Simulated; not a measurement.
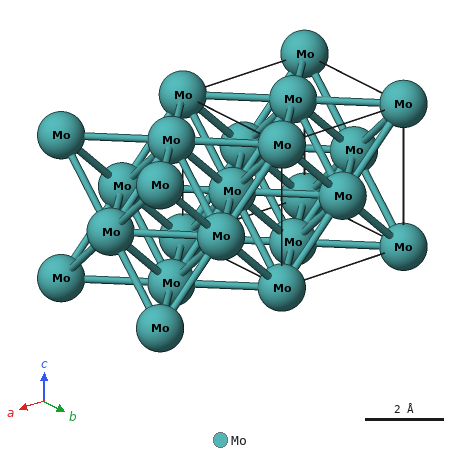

The starting point is a symmetric starting cell of Mo. Style: ball-and-stick. Shown: the conventional cell (4 times the calculation's cell), repeated 2 × 1 × 1 with one cell outlined, from a free direction. Lengths and directions refer to the drawn axes.

All numbers below come from DFT PBEsol, scalar-relativistic, plane waves, PAW. Set-up: plane-wave cutoff 420 eV; k-point mesh 18 × 18 × 18; occupations gaussian; smearing width 0.1 eV; no spin polarisation.

The variant: All lengths are scaled by +3.9 % (volume +12.2 %), the atoms keeping their fractional coordinates. No relaxation follows. The starting cell wasn't computed here and needn't be at equilibrium, so the pressure needn't be due to the change alone.

> Predict the response.

Near-neighbour distances before and after: Mo–Mo 2.850 → 2.961 Å. The space group stays Fm-3m (No. 225). The pressure is −30.5 GPa (not all of it need come from the change, since the unchanged cell can be under pressure at this level too). All forces vanish by symmetry.

Drawn alike, the variant:

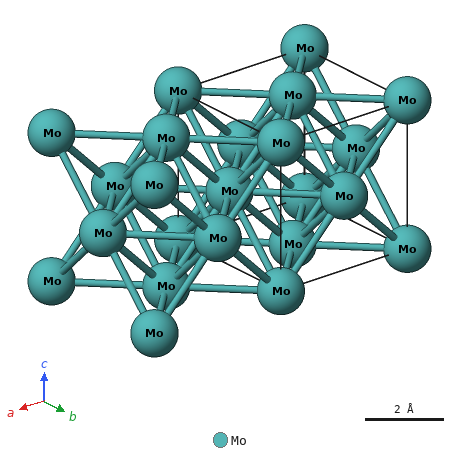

The PBEsol single point behind this took 2.5 s of wall time on one thread (processor not recorded). The program was a development build.
